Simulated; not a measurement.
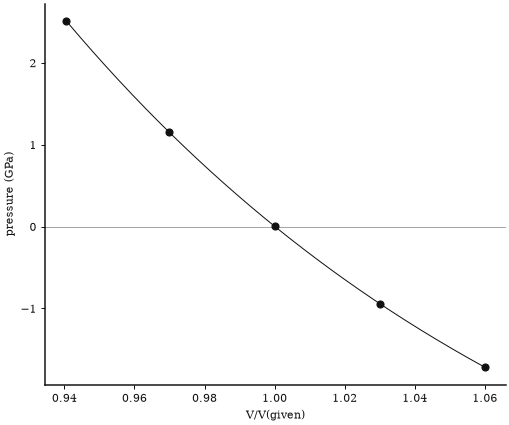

Plotted: pressure against V/V(given).

Calculation: periodic Kohn-Sham DFT of a crystal at fixed atoms, scaled to the stated factor times the given cell; pressure positive in compression, energy less spherical unpolarised free atoms. Level: PBE.

Question: For which of these solids was it computed?
A. Re, Fm-3m (No. 225), 15.4 Å³/atom
B. AgI, Fm-3m (No. 225), 29.2 Å³/atom
C. B, Im-3m (No. 229), 6.1 Å³/atom

Answer: B, AgI: pressure from −1.718 GPa to 2.514 GPa. The others give: Re, pressure from −25.4 GPa to 13.4 GPa; B, pressure from −8.1 GPa to 10.3 GPa.

For AgI, limits of the calculation: no spin-orbit coupling on heavy atoms.

For Re, limits of the calculation: no spin-orbit coupling on heavy atoms.

Cost: 15 timed runs behind this took 1.3 to 14 s of wall time each (median 3.9 s), on one thread of AMD EPYC 7R43 (Zen 3) or Arm Neoverse V2. The hosts were shared with other jobs. The program was a development build.
